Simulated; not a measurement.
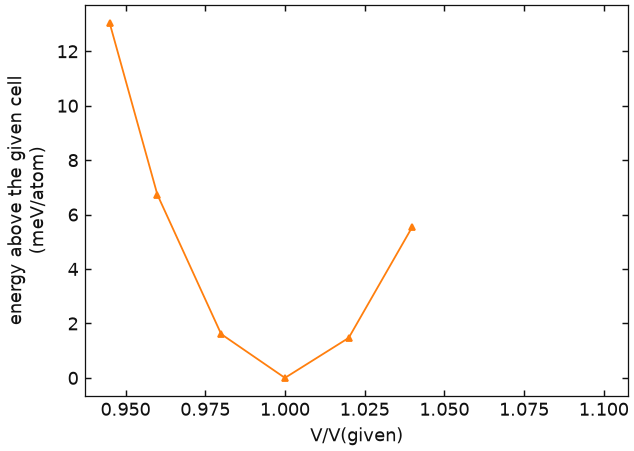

The plot gives the computed energy above the given cell against V/V(given) for EuAl₂Ge₂, space group P-3m1 (No. 164).

Cell as given: a = 4.254 Å, b = 4.254 Å, c = 7.328 Å, α = 90.00°, β = 90.00°, γ = 120.00°; 5 atoms.

Calculation: plane-wave density functional theory, PAW datasets, Gaussian smearing 0.05 eV: equation of state, the given cell scaled in volume with shape and atoms relaxed at each volume (as far as symmetry leaves them free); third-order Birch-Murnaghan fit. Level: PBE+U, collinear spin. Hubbard U_eff: Eu 6 eV. The state reached is ferromagnetic.

PAW set soft_2; wave cutoff 420 eV; k mesh 8×8×4; symmetry use detected.

V(given) is 22.97 Å³/atom.

The points at V/V(given) 1.070 and 1.100 are left out of the plot. What values does the calculation give there?

```json
{"V/V(given)": "1.070", "energy above the given cell (meV/atom)": "16.32"}
{"V/V(given)": "1.100", "energy above the given cell (meV/atom)": "31.94"}
```

Limits of the calculation: filled bands differ between k-points; not tested for a lower state; state of the open shells carried from another run.

Cost: 8 of the runs behind this (inputs of 5 atoms) took 14 to 29 s of wall time each (median 19 s), on 4 threads of Intel Xeon Platinum 8488C (Sapphire Rapids). Launch command: `dft run input.yaml --threads 4 --pin off --max-ram 7168MiB --backend cpu --events-out ev --progress --plain --runs-dir out`. The hosts were shared, so the times are rough. The program was a development build.
